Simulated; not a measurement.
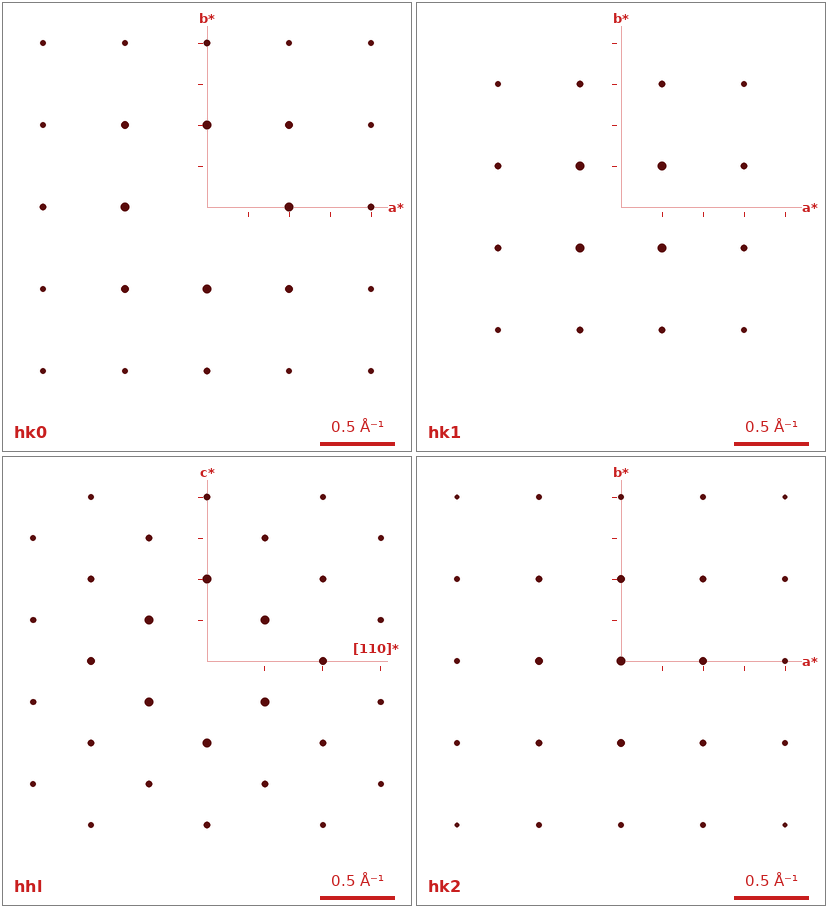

Simulated precession-type sections (X-rays; kinematic intensities, B = 0.5 Å²). The ticks mark integer indices of the conventional cell.

The compound is Co. Structure: the input geometry of an electronic-structure calculation (not necessarily at equilibrium).

> What cell do the layers give?

a* = 0.280, b* = 0.280, c* = 0.280 Å⁻¹; the cell is cubic with a = 3.57 Å.

> Which reflection conditions do the layers show?

Reflections are present only under these conditions. hkl: h + k = 2n, h + l = 2n; hk0: h = 2n, k = 2n; hhl: h + l = 2n; h00: h = 2n. The lattice is face-centred (F).

> Which space groups fit?

The intensities have Laue symmetry m-3m (the hk0 layer shows 4mm, hk1 shows 4mm). With these conditions the candidates are F432 (No. 209), F-43m (No. 216), Fm-3m (No. 225). Diffraction geometry alone does not choose among them; the structure has Fm-3m.

Time and hardware: the calculation behind this (2 atoms in its input) took 14 s of wall time on 4 threads of Arm Neoverse V1, with a peak memory of 0.56 GiB. The host was shared with other jobs. The program was a development build.
